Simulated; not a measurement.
System: GeSb2Te4.

Input file:

```
crystal:
  lattice:
    - [2.1592890373, 1.246666107, 13.2280394098]
    - [-2.1592890373, 1.246666107, 13.2280394098]
    - [0.0, -2.4933322139, 13.2280394098]
  atoms:
    - { symbol: Te, position: [0.708972, 0.708972, 0.708972] }
    - { symbol: Te, position: [0.291028, 0.291028, 0.291028] }
    - { symbol: Te, position: [0.569683, 0.569683, 0.569683] }
    - { symbol: Te, position: [0.430317, 0.430317, 0.430317] }
    - { symbol: Sb, position: [0.859411, 0.859411, 0.859411] }
    - { symbol: Sb, position: [0.140589, 0.140589, 0.140589] }
    - { symbol: Ge, position: [0.0, 0.0, 0.0] }
hamiltonian:
  xc: pbe
  pseudopotentials: { kind: paw }
kpoints:
  mp_grid: { grid: [7, 7, 7] }
  band_path:
    path:
      - [[0.0, 0.0, 0.0], [0.5, 0.0, 0.0], [0.5, 0.1725879806, -0.1725879806]]
      - [[0.8274120194, 0.5, 0.1725879806], [0.5, 0.5, 0.5], [0.0, 0.0, 0.0], [0.3362939903, 0.0, -0.3362939903]]
      - [[0.6637060097, 0.3362939903, 0.0], [0.5, 0.5, 0.0], [0.6637060097, 0.6637060097, 0.1725879806], [0.5, 0.5, 0.5]]
      - [[0.5, 0.0, 0.0], [0.8274120194, 0.3362939903, 0.3362939903]]
    npoints: 10
scf:
  occupations: { method: fermi_dirac, width: 0.05 }
  n_extra_bands: 17
output:
  forces: true
  stress: true
  eigenvalues: true
  fatbands: true
  write_density: true
  write_potential: true
  elf: true
  volumetric_format: npy
```

Command:

```sh
dft run input.yaml --threads 4 --pin off --max-ram 11264MiB --backend cpu --events-out ev --progress --plain --runs-dir out
```

Below, planes, directions and counts refer to the conventional cell (a = 4.32 Å, b = 4.32 Å, c = 39.68 Å, α = 90.00°, β = 90.00°, γ = 120.00°).

Space group R-3m; a structure from a database of computed crystals, not necessarily the ambient phase.

All numbers below come from Kohn-Sham DFT of a periodic cell, PBE, built-in PAW.

Question: Predict the valence pseudo-density and electron localisation function between the atoms.

Answer: Ge–Te (3.01 Å): the density is about 0.26 e/Å³ at the midpoint; the ELF peaks at about 0.65 in the valence shell of Te, 1.3 Å from its nucleus, and is about 0.55 at the midpoint.
Sb–Te (3.04 Å): ρ at the midpoint is about 0.3 e/Å³; the ELF peaks at about 0.65 between the atoms.

Question: Metal or insulator at this level of theory?

Answer: It has no gap at the Fermi level at this level of theory.

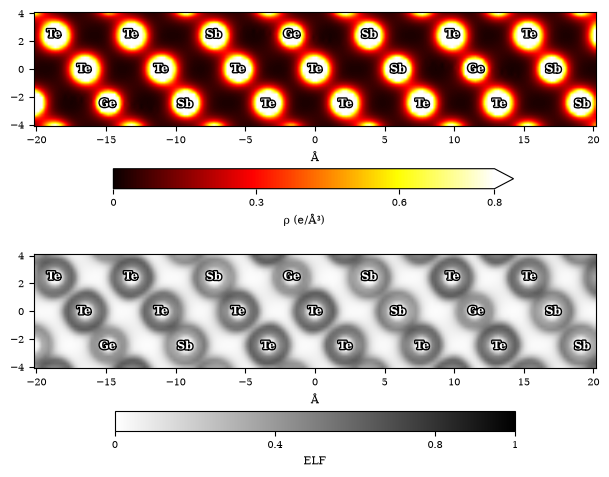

Computed valence pseudo-density and electron localisation function on the (110) plane of the conventional cell, in this order. 

In a PAW calculation such maps are meaningful between the atoms, not at the nuclei.

Run time: the PBE band structure behind this (7 atoms in its input) took 46 s (wall time) on 4 threads of Arm Neoverse V1, with a peak memory of 1.3 GiB. The host was shared, and the program was a development build.
